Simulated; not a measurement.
**NiSi: a changed input and its effect**

System: NiSi (Pnma, 8 atoms in the cell).
Method of the first run: DFT, PBEsol, plane waves, PAW, Ueff = 2 eV on Ni d, no spin polarisation.

The structure derives from an entry of the Crystallography Open Database. Text and figures count atoms from 1; the logs count them from 0 in places.

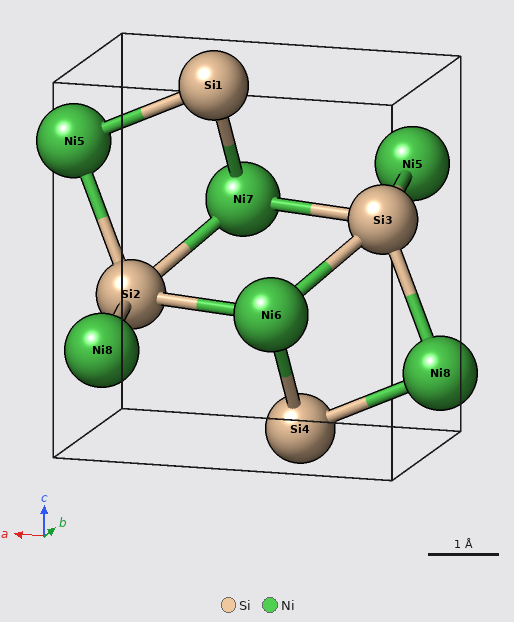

**Figure 1.** The input geometry (ball-and-stick view of the cell of the calculation, set on other vectors, seen at an oblique angle; atoms are numbered from 1 in the order of the input). An atom can appear more than once, as a periodic image. Near neighbours in the periodic cell (some may lie outside the picture): Si has 6 Ni at 2.26 to 2.38 Å; Ni has 6 Si at 2.26 to 2.38 Å.

## Input, the first run
```yaml
crystal:
  lattice:
    - [3.3577714925, 0.0, 0.0]
    - [0.0, 7.5128492122, 0.0]
    - [0.0, 3.4455631979, 3.7435399031]
  atoms:
    - { symbol: Si, position: [0.25, 0.9134445153, 0.4079831497] }
    - { symbol: Si, position: [0.75, 0.4134445153, 0.7651278196] }
    - { symbol: Si, position: [0.25, 0.5865554847, 0.2348721804] }
    - { symbol: Si, position: [0.75, 0.0865554847, 0.5920168503] }
    - { symbol: Ni, position: [0.75, 0.8126136333, 0.196687094] }
    - { symbol: Ni, position: [0.25, 0.3126136333, 0.1780856394] }
    - { symbol: Ni, position: [0.75, 0.6873863667, 0.8219143606] }
    - { symbol: Ni, position: [0.25, 0.1873863667, 0.803312906] }
basis:
  ecutwfc: "600 eV"
kpoints:
  mp_grid: { grid: [10, 5, 9] }
hamiltonian:
  xc: pbesol
  hubbard: { sites: [{ species: Ni, l: d, u_eff: 2.0 }], double_counting: fll }
scf:
  occupations: { method: gaussian, width: 0.1 }
output:
  forces: true
  eigenvalues: true
  stress: true
```

Command:
```bash
dft run input.yaml --threads 4 --pin off --max-ram 10240MiB --backend cpu --events-out ev --progress --plain --runs-dir out
```

Hardware: 4 threads of Intel Xeon (Granite Rapids), 32 GiB of memory available, shared host.

## Output, shortened to warnings, some set-up lines, iterations and results (the first run)
```
Warning: crystal.symmetry: narrowed to the stabiliser of the k-point mesh — unitary ops 8 → 4; excluded 4 operations that carry a point of the 10×5×9 mesh (shift [0, 0, 0]) off the mesh (the run samples exactly the mesh kpoints.mp_grid names, as under crystal.symmetry.detect: false, and its converged state has the mesh's symmetry, not the crystal's; ε∞, the Born charges and the force constants of …
Basis set: ecut = 600 eV, 3147 PW (Γ), exchange–correlation on 54×128×90 points (8 copies of the dense FFT grid, shifted against one another)
Symmetry: 4 space group operations
k-points: 138 of 450
Initial density: superposition of atomic densities (chi_scale 0.1, normalization cell, long waves of neutral atoms under a Hubbard term (reshape's long-wave potential 0.00 eV rms, cloud 2.35 Å wide))
[...]
SCF iter   1: F=—  HF=-25708.458157 eV  |F-HF|=—  |Δ(HF+E_count)|=         —  Δρ=1.10e-1  dr2=1.17e1  ethr=3.10e-3  ⟨swp⟩=7.1  Hψ=31069  notcnv=0  defer=13
SCF iter   2: F=—  HF=-25708.072785 eV  |F-HF|=—  |Δ(HF+E_count)|=   3.85e-1  Δρ=9.76e-2  dr2=4.19e0  ethr=3.10e-3  ⟨swp⟩=3.1  Hψ=15611  notcnv=0  defer=391
SCF iter   3: F=—  HF=-25707.223069 eV  |F-HF|=—  |Δ(HF+E_count)|=   8.50e-1  Δρ=4.27e-2  dr2=2.26e0  ethr=3.10e-3  ⟨swp⟩=3.0  Hψ=14726  notcnv=0  defer=401
SCF iter   4: F=—  HF=-25706.813793 eV  |F-HF|=—  |Δ(HF+E_count)|=   4.09e-1  Δρ=1.16e-2  dr2=1.77e-1  ethr=2.57e-3  ⟨swp⟩=2.3  Hψ=9619  notcnv=0  defer=403
SCF iter   5: F=—  HF=-25706.770655 eV  |F-HF|=—  |Δ(HF+E_count)|=   4.31e-2  Δρ=4.16e-3  dr2=1.60e-2  ethr=2.02e-4  ⟨swp⟩=2.0  Hψ=11624  notcnv=0  defer=401
SCF iter   6: F=—  HF=-25706.764118 eV  |F-HF|=—  |Δ(HF+E_count)|=   6.54e-3  Δρ=3.65e-3  dr2=9.73e-3  ethr=1.82e-5  ⟨swp⟩=2.0  Hψ=13729  notcnv=0  defer=401
SCF iter   7: F=—  HF=-25706.763207 eV  |F-HF|=—  |Δ(HF+E_count)|=   9.11e-4  Δρ=1.31e-3  dr2=1.11e-3  ethr=1.11e-5  ⟨swp⟩=2.3  Hψ=9476  notcnv=0  defer=401
SCF iter   8: F=—  HF=-25706.763296 eV  |F-HF|=—  |Δ(HF+E_count)|=   8.97e-5  Δρ=2.19e-4  dr2=4.93e-5  ethr=1.26e-6  ⟨swp⟩=2.2  Hψ=10271  notcnv=0  defer=401
SCF iter   9: F=—  HF=-25706.763300 eV  |F-HF|=—  |Δ(HF+E_count)|=   3.91e-6  Δρ=1.03e-4  dr2=7.62e-6  ethr=5.60e-8  ⟨swp⟩=2.0  Hψ=10106  notcnv=0  defer=401
SCF iter  10: F=—  HF=-25706.763300 eV  |F-HF|=—  |Δ(HF+E_count)|=   6.03e-7  Δρ=3.63e-5  dr2=9.79e-7  ethr=8.66e-9  ⟨swp⟩=2.0  Hψ=11416  notcnv=0  defer=401
SCF iter  11: F=—  HF=-25706.763300 eV  |F-HF|=—  |Δ(HF+E_count)|=   6.74e-8  Δρ=1.34e-5  dr2=1.28e-7  ethr=1.11e-9  ⟨swp⟩=1.2  Hψ=6999  notcnv=0  defer=401
SCF iter  12: F=-25706.763300 eV  HF=-25706.763300 eV  |F-HF|=4.92e-9  |Δ(HF+E_count)|=   1.18e-8  Δρ=2.92e-6  dr2=6.25e-9  ethr=1.14e-10  ⟨swp⟩=11.7  Hψ=33153  notcnv=0
SCF 1 converged in 12 iterations: F = -25706.763300 eV  dr2 = 6.25e-9
SCF converged after 12 iterations
Free energy (F): -25706.763300 eV
Harris-Foulkes:  -25706.763300 eV  (|F-HF|=4.92e-9)
Internal energy: -25706.750893 eV  (E = F + TS)
E sigma→0 (E₀):  -25706.757096 eV
Entropy (-TS):   -0.012407 eV (-1.551 meV/atom)
Fermi energy:    14.951724 eV
--- Per-component energies (eV) ---
  E_band       = -1274.370746
  E_kinetic    = 1320.114806
  E_local      = -17755.227486  (includes V_loc(G=0)·N_el)
  E_nonlocal   = 2651.951577
  E_hartree    = 7647.666471
  E_xc         = -567.831807
  E_vxc        = -639.488149  (∫ρ·V_xc dr)
  E_hubbard    = 3.744317  (on-site DFT+U / exact-exchange correction)
  E_vhub       = -28.245971  (the Hubbard potential's part of the band-sum identity)
  E_paw        = -8382.972168  (= ΣΔE_a)
  E_vpaw       = -2118.808174  (= ΣTr[D̂ρ^β])
  E_aug_tail   = 0.000478  (compensation charges beyond the density's cutoff)
  E_ewald      = -10625.112478
  E_core_change = 0.915398  (= ΣΔE_core)
  E_smearing   = -0.012407  (= −TS)
  E_closure    = -0.000000  (closes the sum)
  Σ components = -25706.763300   (vs F -25706.763300, Δ=0.00e0)
--- Forces (eV/Å), atoms counted from 1 ---
  atom   1  Si     0.00000000    -0.01880260    -0.01901421
  atom   2  Si     0.00000000     0.01809638     0.01690949
  atom   3  Si     0.00000000    -0.01809638    -0.01690949
  atom   4  Si     0.00000000     0.01880260     0.01901421
  atom   5  Ni     0.00000000     0.01913303    -0.00203657
  atom   6  Ni     0.00000000     0.00650249    -0.01203758
  atom   7  Ni     0.00000000    -0.00650249     0.01203758
  atom   8  Ni     0.00000000    -0.01913303     0.00203657
  max |Σ_I F_I| component: 4.34e-19 eV/Å
--- Stress (GPa, compression-positive) ---
       -0.896659       0.000000      -0.000000
        0.000000      -0.332603       0.591230
       -0.000000       0.591230      -0.382387
  P = ⅓ Tr σ = -0.5372 GPa (-5.372 kbar)
Occupation matrices written to [file]
```

The input of the second run differs as follows (lines with − go, lines with + come):
```diff
-  ecutwfc: "600 eV"
+  ecutwfc: 420
-  hubbard: { sites: [{ species: Ni, l: d, u_eff: 2.0 }], double_counting: fll }
```

Predict how the results change.

The total energies belong to different models, so their difference says nothing on which is more stable or more accurate. The pressure goes from −0.54 to 0.03 GPa. The SCF takes 7 iterations against 12. The plane waves at Γ go from 3147 to 1845. On the same kind of shared host the second run took about 0.35 times as long. The two runs start from different initial densities, which also moves the count.

## Output, shortened to warnings, some set-up lines, iterations and results (the second run)
```
Warning: crystal.symmetry: narrowed to the stabiliser of the k-point mesh — unitary ops 8 → 4; excluded 4 operations that carry a point of the 10×5×9 mesh (shift [0, 0, 0]) off the mesh (the run samples exactly the mesh kpoints.mp_grid names, as under crystal.symmetry.detect: false, and its converged state has the mesh's symmetry, not the crystal's; ε∞, the Born charges and the force constants of …
Basis set: ecut = 420 eV, 1845 PW (Γ), exchange–correlation on 48×108×72 points (8 copies of the dense FFT grid, shifted against one another)
Symmetry: 4 space group operations
k-points: 138 of 450
Initial density: superposition of atomic densities (neutral atoms: chi_scale 0, normalization atom), corrected by the library's trained network
[...]
SCF iter   1: F=—  HF=-25710.610061 eV  |F-HF|=—  |Δ(HF+E_count)|=         —  Δρ=1.63e-2  dr2=1.31e-1  ethr=1.77e-3  ⟨swp⟩=7.3  Hψ=28566  notcnv=0  defer=15
SCF iter   2: F=—  HF=-25710.589786 eV  |F-HF|=—  |Δ(HF+E_count)|=   2.03e-2  Δρ=3.83e-3  dr2=7.00e-3  ethr=1.49e-4  ⟨swp⟩=2.8  Hψ=14600  notcnv=0  defer=397
SCF iter   3: F=—  HF=-25710.588767 eV  |F-HF|=—  |Δ(HF+E_count)|=   1.02e-3  Δρ=1.10e-3  dr2=6.61e-4  ethr=7.95e-6  ⟨swp⟩=1.3  Hψ=7428  notcnv=0  defer=397
SCF iter   4: F=—  HF=-25710.588589 eV  |F-HF|=—  |Δ(HF+E_count)|=   1.78e-4  Δρ=2.23e-4  dr2=4.04e-5  ethr=7.51e-7  ⟨swp⟩=2.1  Hψ=10065  notcnv=0  defer=397
SCF iter   5: F=—  HF=-25710.588566 eV  |F-HF|=—  |Δ(HF+E_count)|=   2.31e-5  Δρ=4.82e-5  dr2=2.44e-6  ethr=4.59e-8  ⟨swp⟩=2.3  Hψ=10749  notcnv=0  defer=397
SCF iter   6: F=—  HF=-25710.588565 eV  |F-HF|=—  |Δ(HF+E_count)|=   4.86e-7  Δρ=1.93e-5  dr2=2.50e-7  ethr=2.77e-9  ⟨swp⟩=2.0  Hψ=10886  notcnv=0  defer=397
SCF iter   7: F=-25710.588565 eV  HF=-25710.588565 eV  |F-HF|=8.39e-9  |Δ(HF+E_count)|=   1.56e-8  Δρ=4.59e-6  dr2=1.69e-8  ethr=1.14e-10  ⟨swp⟩=9.0  Hψ=30524  notcnv=0
SCF 1 converged in 7 iterations: F = -25710.588565 eV  dr2 = 1.69e-8
SCF converged after 7 iterations
Free energy (F): -25710.588565 eV
Harris-Foulkes:  -25710.588565 eV  (|F-HF|=8.39e-9)
Internal energy: -25710.575641 eV  (E = F + TS)
E sigma→0 (E₀):  -25710.582103 eV
Entropy (-TS):   -0.012924 eV (-1.615 meV/atom)
Fermi energy:    15.099097 eV
--- Per-component energies (eV) ---
  E_band       = -1273.923946
  E_kinetic    = 1316.176071
  E_local      = -17712.578885  (includes V_loc(G=0)·N_el)
  E_nonlocal   = 2639.708214
  E_hartree    = 7611.767884
  E_xc         = -568.563479
  E_vxc        = -640.421800  (∫ρ·V_xc dr)
  E_paw        = -8372.890537  (= ΣΔE_a)
  E_vpaw       = -2100.353173  (= ΣTr[D̂ρ^β])
  E_aug_tail   = 0.002172  (compensation charges beyond the density's cutoff)
  E_ewald      = -10625.112478
  E_core_change = 0.915398  (= ΣΔE_core)
  E_smearing   = -0.012924  (= −TS)
  E_closure    = 0.000000  (closes the sum)
  Σ components = -25710.588565   (vs F -25710.588565, Δ=0.00e0)
--- Forces (eV/Å), atoms counted from 1 ---
  atom   1  Si     0.00000000    -0.00948339    -0.00840617
  atom   2  Si     0.00000000     0.00795836     0.00962771
  atom   3  Si     0.00000000    -0.00795836    -0.00962771
  atom   4  Si     0.00000000     0.00948339     0.00840617
  atom   5  Ni     0.00000000     0.01656946    -0.00506662
  atom   6  Ni     0.00000000     0.00833738    -0.01121899
  atom   7  Ni     0.00000000    -0.00833738     0.01121899
  atom   8  Ni     0.00000000    -0.01656946     0.00506662
  max |Σ_I F_I| component: 1.73e-18 eV/Å
--- Stress (GPa, compression-positive) ---
       -0.061071       0.000000      -0.000000
        0.000000       0.089142       0.506043
       -0.000000       0.506043       0.057620
  P = ⅓ Tr σ = 0.0286 GPa (0.286 kbar)
```

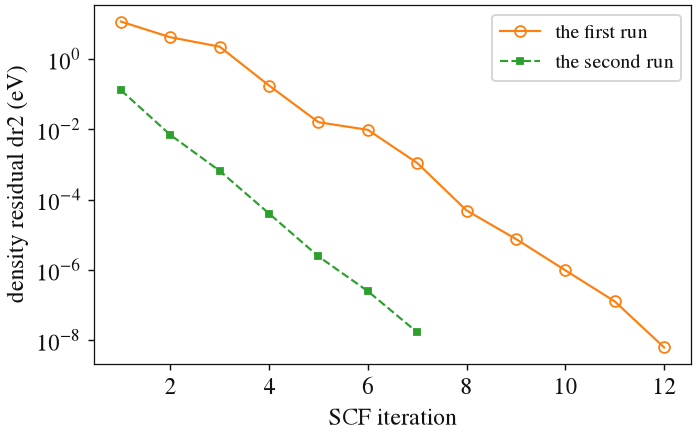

**Figure 2.** Convergence of the two runs: density residual dr2 against the SCF iteration. The first run takes 12 iterations in all, and the second run takes 7.

## The two runs side by side

| quantity | the first run | the second run |
| --- | --- | --- |
| outcome | converged | converged |
| free energy per atom (eV) | −3213.3454 | −3213.8236 |
| energy per atom, smearing taken to zero (eV) | −3213.3446 | −3213.8228 |
| gap on the mesh (eV) | 0.00 | 0.00 |
| pressure (GPa) | −0.54 | 0.03 |
| largest force (eV/Å) | 0.027 | 0.017 |
| SCF iterations | 12 | 7 |
| irreducible k-points | 138 | 138 |
| plane waves at Γ | 3147 | 1845 |
| wall time (shared host) | 14 s | 4.8 s |

For both runs: Warnings: the k-point mesh lowers the symmetry that the run can use. The run has no spin polarisation, so a magnetic state may lie lower.
